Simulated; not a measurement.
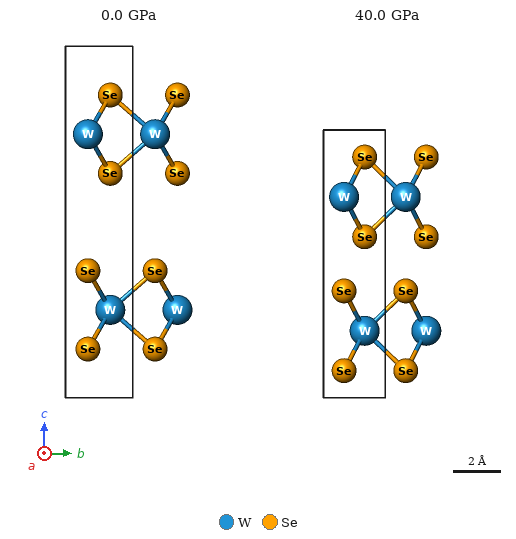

Crystalline WSe$_{2}$ (set up in P6_3/mmc), relaxed (cell and atoms) at several target pressures. The picture shows the first and the last member. The picture is a ball-and-stick view of the cell of the calculation, repeated 1 × 2 × 1 with one cell outlined, seen along the a axis.

Computed with an electronic-structure code: DFT PBE, scalar-relativistic, plane waves, PAW. Settings: plane-wave cutoff 420 eV; k-point mesh 12 × 12 × 2 at 0.0 to 5.0, 12 × 12 × 4 at 10.0 to 40.0 GPa; occupations gaussian; smearing width 0.02 eV; no spin polarisation; cell and atoms relaxed; force threshold 0.008 eV/Å.

```csv
pressure (GPa),volume (Å³/atom),a (Å),c (Å)
0.0,23.948,3.321,15.044
2.0,20.749,3.298,13.213
5.0,?,?,?
10.0,18.404,3.225,12.260
20.0,17.022,3.154,11.859
40.0,15.378,3.049,11.463
```

Question: Fill in the missing row.

Answer: Murnaghan's form V = V₀(1 + B′P/B₀)^(−1/B′), with V₀ = 23.948 Å³ from the row at zero pressure, fits the other rows with B₀ = 7.8 GPa and B′ = 9.08 (largest miss 0.294 Å³). At 5.0 GPa it gives 23.948 × (1 + 9.08 × 5.0/7.8)^(−1/9.08) = 19.384 Å³ per atom. One smooth curve fits the rows poorly, so the structure changes its way of compressing along the series. The calculation gives 19.542 Å³/atom (a = 3.269 Å, c = 12.674 Å). The estimate is 0.158 Å³/atom too low. From the first member to the last: Se–Se 4.586 → 2.910 Å, W–W 3.321 → 3.049 Å, Se–W 2.548 → 2.452 Å.

The whole series:

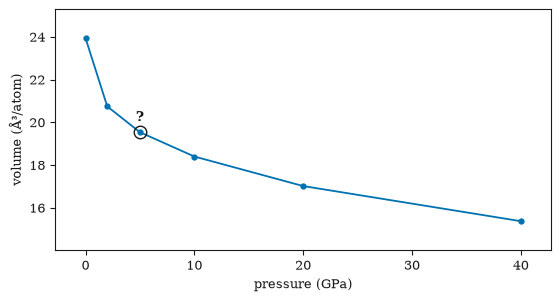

Whether another phase lies lower wasn't checked.

Limits of the set-up: without a dispersion correction the spacing of layers or molecules that only dispersion holds together is unreliable.

Time and hardware: 6 of the runs behind this (inputs of 6 atoms) needed 20 s to 2.9 min of wall time each (median 2 min), on 1 to 2 threads of Arm Neoverse V1. Among them: PBE cell relaxation, 20 s on 2 threads. Launch command of the longest: `dft run input.yaml --threads 1 --pin off --max-ram 2560MiB --backend cpu --events-out ev --progress --plain --runs-dir out`. The hosts were shared, so the times are rough. The program was a development build.
